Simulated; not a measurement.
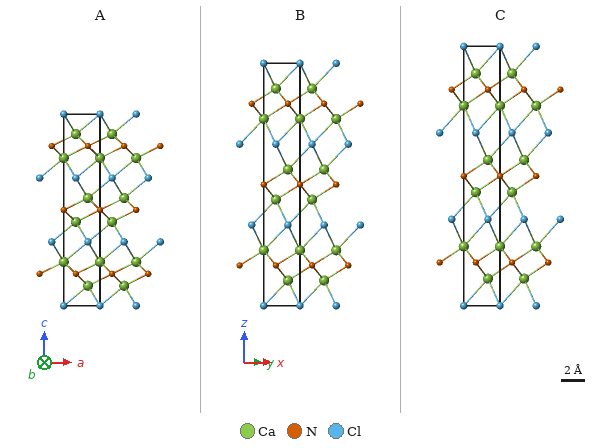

Frames of a one-coordinate scan of crystalline Ca₂NCl (R-3m). x, y and z are the Cartesian axes of the input. Style: ball-and-stick. Shown: the conventional cell (3 times the calculation's cell), repeated 2 × 2 × 1 with one cell outlined, along the b axis. Lengths and directions refer to the drawn axes.

Method: DFT PBEsol, scalar-relativistic, plane waves, PAW. Settings: plane-wave cutoff 420 eV; k-point mesh 9 × 9 × 9; occupations gaussian; smearing width 0.05 eV; no spin polarisation. Energies (free energies at the smearing named) are counted from the cell as listed in its source, which wasn't relaxed.

What is being scanned?

Answer. The cell is strained along z alone, with the atoms kept at their fractional coordinates. In the frames the strain is −0.15 (A), 0.075 (B), 0.15 (C). Their energies are 149.9 meV/atom, 53.8 meV/atom, 176.4 meV/atom.

Time and hardware: 8 of the runs behind this (PBEsol single point; inputs of 4 atoms) took 4.9 to 6.6 s of wall time each (median 5.6 s), on one thread (processor not recorded). The program was a development build.
